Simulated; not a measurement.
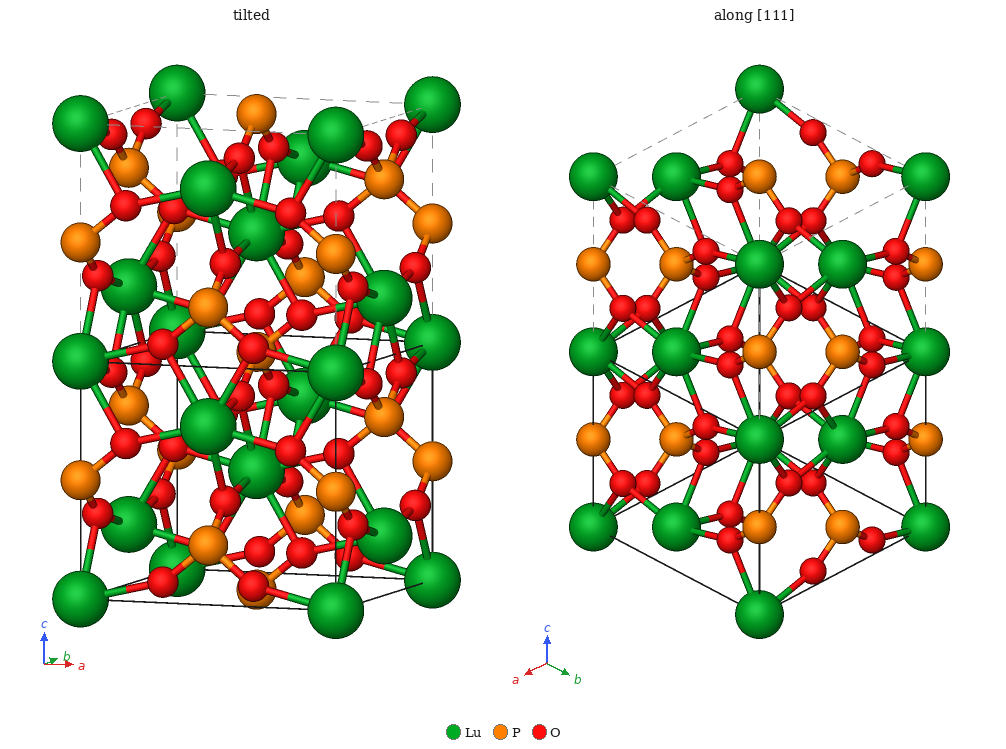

This ball-and-stick model is shown slightly off an axis and along [111]. The drawing covers 1×1×2 cells, and the solid lines enclose one conventional unit cell.

Characterise what is shown.

The material is LuPO4. Space group: I4_1/amd (No. 141). Lattice: body-centred tetragonal. Counting shared atoms by their share gives 4 Lu, 4 P, 16 O, or 24 atoms. Each Lu atom is coordinated by eight O. P is linked to four O in a distorted tetrahedral arrangement. The coordination shell of O holds two Lu and one P. The bonds build a three-dimensional framework.

Provenance: a measured structure from the Crystallography Open Database. The atoms were relaxed in a fixed cell with DFT, PBE, plane-wave PAW, scalar-relativistic, frozen cores.

At this level of theory the cell isn't at rest (compressed, at 5 GPa), so its distances can differ from those at equilibrium, the more so the softer the solid.

Run time: the run behind this (12 atoms in its input) needed 22 s of wall time on one thread of Intel Xeon 6975P-C (Granite Rapids), with a peak memory of 0.55 GiB. The host was shared with other jobs. The program was a development build.
